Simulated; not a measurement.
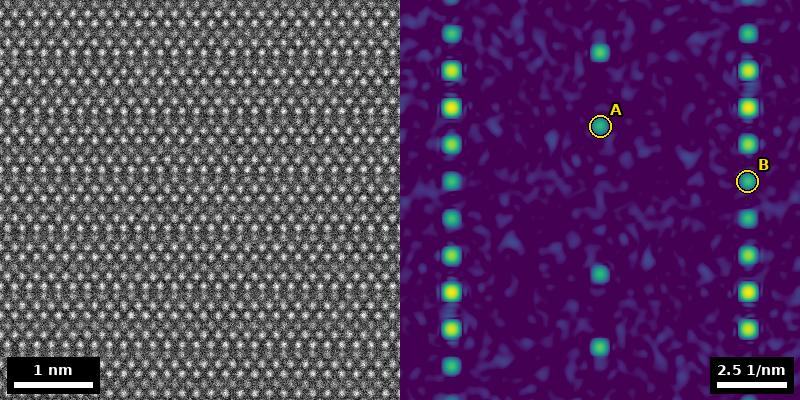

Phase-contrast TEM-like image of a crystal. Simulated in the weak-phase-object approximation with neutral-atom potentials: 300 kV, Cs = −40 µm, defocus +106 Å (negative is underfocus), defocus spread 8 Å, aperture 1.15 1/Å. Shot noise was added.

The right panel is the modulus of the image's Fourier transform on a logarithmic scale.

**Which lattice spacings do the marked spots stand for, and what angle do A and B enclose?**

A: 3.7 Å, B: 1.8 Å; A and B enclose about 83°.

The crystal is EuAsPt (I4_1md, No. 109) along [210]; the spots are (004) and (-1 2 1). Model: the geometry relaxed in a fixed cell with DFT PBEsol, scalar-relativistic, plane waves, PAW.

Cost: the PBEsol relaxation behind this took 3.6 min of wall time on 4 threads of Intel Xeon at 2.5 GHz (Skylake/Cascade Lake). Shared host; development build.
